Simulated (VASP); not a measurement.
# Energy of N along an even scaling of the cell

System: N (8 atoms in the cell).
Method: Kohn-Sham DFT of a periodic cell, PBE, VASP PAW PBE potentials, recommended, no spin polarisation (VASP 6.6.1).

The 7 runs differ only in the geometry, by an even scaling of the cell at fixed fractional positions. The structure derives from a Materials Project entry.

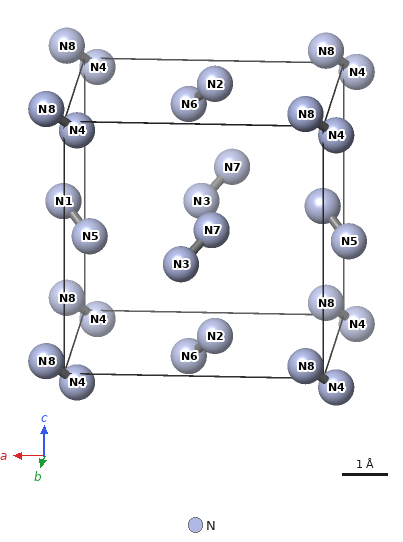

Figure 1. The structure of run 4 (ball-and-stick view of the cell of the calculation, seen at an oblique angle; atoms are numbered from 1 in the order of the input).

## INCAR of run 4
```
SYSTEM = N
ALGO     = Normal         ! electronic algorithm
EDIFF    = 1E-7           ! SCF threshold, eV
ENCUT    = 520            ! plane-wave cutoff, eV
GGA      = PE             ! functional
ISIF     = 2              ! what is computed and relaxed
ISMEAR   = -1             ! smearing method
LASPH    = .TRUE.         ! aspherical terms in the spheres
LCHARG   = .FALSE.        ! write CHGCAR
LREAL    = .FALSE.        ! projectors in reciprocal space
LWAVE    = .FALSE.        ! write WAVECAR
NBANDS   = 30             ! bands
NELM     = 80             ! most SCF steps
PREC     = Accurate       ! precision mode
SIGMA    = 0.05           ! smearing width, eV
```

## KPOINTS of run 4
```
k-points
0
G
  5 5 5
  0 0 0
```

## POSCAR of run 4
```
N
1.0
    5.8151017200      0.0000000000      0.0000000000
    0.0000000000      5.8151017200      0.0000000000
    0.0000000000      0.0000000000      5.8151017200
N
8
Direct
    0.0458611400      0.4541388600      0.5458611400
    0.4541388600      0.5458611400      0.0458611400
    0.5458611400      0.0458611400      0.4541388600
    0.9541388600      0.9541388600      0.9541388600
    0.9360985600      0.5639014400      0.4360985600
    0.5639014400      0.4360985600      0.9360985600
    0.4360985600      0.9360985600      0.5639014400
    0.0639014400      0.0639014400      0.0639014400
```

Command:
```bash
cat potpaw_PBE.64/N/POTCAR > POTCAR
mpirun -np 1 vasp_std > vasp.out
```

Run 2 has the same physical settings and fractional positions; its lattice vectors (Å) are:
```
   5.736510    0.000000    0.000000
   0.000000    5.736510    0.000000
   0.000000    0.000000    5.736510
```

## Results, with one run withheld

| run | volume per atom (Å³) | free energy per atom, from the lowest run given (meV) | pressure (GPa) | gap on the mesh (eV) |
| --- | --- | --- | --- | --- |
| 1 | 23.105 | 40.22 | 6.47 | 7.59 |
| 2 | 23.597 | ? | ? | ? |
| 3 | 24.088 | 10.16 | 2.94 | 7.48 |
| 4 | 24.580 | 2.81 | 1.42 | 7.43 |
| 5 | 25.072 | 0.00 | 0.03 | 7.37 |
| 6 | 25.563 | 1.30 | −1.23 | 7.32 |
| 7 | 26.055 | 6.33 | −2.37 | 7.26 |

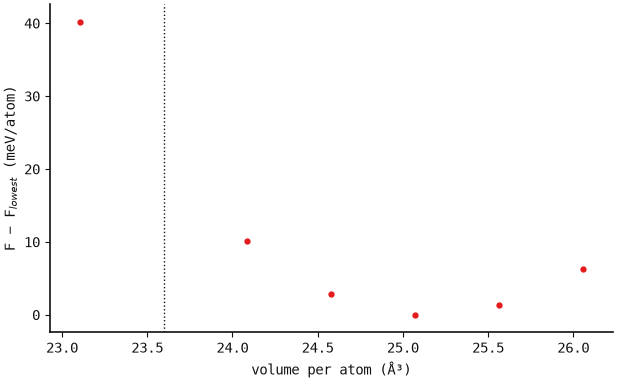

Figure 2. Free energy per atom of the runs given; the dotted line marks run 2.

Fit the runs given and predict run 2.

A cubic polynomial in V^(−2/3) (the Birch–Murnaghan form), fitted to the 6 runs given, misses them by at most 0.01 meV per atom. With x = V^(−2/3) − 0.11787 Å⁻², it reads F = 1.6402 + 2438.1 x + 8.7445e+05 x² − 6.4907e+05 x³ (meV per atom). At run 2 it gives 22.44 meV per atom, and the run itself gives 22.44. The slope of the fit gives a pressure −dF/dV of 4.87 GPa there, and the run prints 4.62 GPa. The two needn't agree exactly: the fit is approximate, and the printed stress carries an error of its own. The fit has its minimum at 25.156 Å³ per atom, where V d²F/dV² gives 67.4 GPa. Cell shape and fractional positions are held, so this is the stiffness under even scaling; the relaxed bulk modulus wasn't computed and can be far lower in a crystal of layers, chains or molecules like this one. The gap on the mesh goes, without turning, from 7.59 eV in run 1 to 7.26 eV in run 7; run 2 has 7.54 eV. These are gaps of this functional on this mesh, which can miss the band edges; they aren't the measured gap.

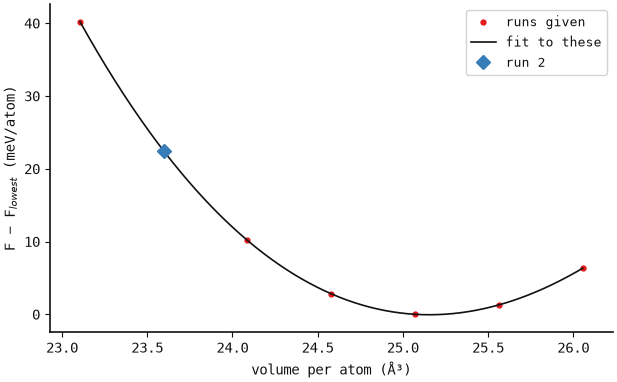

Figure 3. The fit and the withheld run.

## OSZICAR and lines of OUTCAR (run 2)
```
N       E                     dE             d eps       ncg     rms          rms(c)
DAV:   1     0.256748560944E+03    0.25675E+03   -0.17877E+04   660   0.111E+03
DAV:   2    -0.433161014059E+02   -0.30006E+03   -0.29290E+03   904   0.270E+02
DAV:   3    -0.698562830424E+02   -0.26540E+02   -0.26325E+02   768   0.853E+01
DAV:   4    -0.701982184178E+02   -0.34194E+00   -0.34149E+00   782   0.120E+01
DAV:   5    -0.702013463734E+02   -0.31280E-02   -0.31277E-02   794   0.102E+00    0.164E+01
DAV:   6    -0.671932464724E+02    0.30081E+01   -0.41277E+00   754   0.108E+01    0.938E+00
DAV:   7    -0.665258423869E+02    0.66740E+00   -0.26325E+00   820   0.872E+00    0.270E+00
DAV:   8    -0.665124033616E+02    0.13439E-01   -0.20524E-01   746   0.258E+00    0.412E-01
DAV:   9    -0.665112544873E+02    0.11489E-02   -0.92083E-03   782   0.525E-01    0.180E-01
DAV:  10    -0.665114473288E+02   -0.19284E-03   -0.63778E-04   770   0.181E-01    0.604E-02
DAV:  11    -0.665114416087E+02    0.57201E-05   -0.25269E-05   822   0.409E-02    0.108E-02
DAV:  12    -0.665114397713E+02    0.18373E-05   -0.60758E-06   802   0.158E-02    0.797E-03
DAV:  13    -0.665114404788E+02   -0.70751E-06   -0.98261E-07   714   0.636E-03    0.104E-03
DAV:  14    -0.665114405109E+02   -0.32092E-07   -0.12520E-07   638   0.231E-03
   1 F= -.66511441E+02 E0= -.66511441E+02  d E =-.327956E-10
[... from OUTCAR:]
  free energy    TOTEN  =       -66.51144051 eV
  energy without entropy =      -66.51144051  energy(sigma->0) =      -66.51144051
 E-fermi :  -5.4660     XC(G=0):  -6.2663     alpha+bet : -3.6821
  free  energy   TOTEN  =       -66.5114405109 eV
  energy  without entropy=      -66.5114405109  energy(sigma->0) =      -66.51144051
```

Wall time of the runs with 8 atoms in the input: PBE equation of state (6 runs), 48 to 70 s each; PBE single point, 73 s. They ran on one MPI rank of Intel Xeon Platinum 8488C (Sapphire Rapids). This isn't a like-for-like benchmark. The hosts were shared with other jobs, which can slow a run.
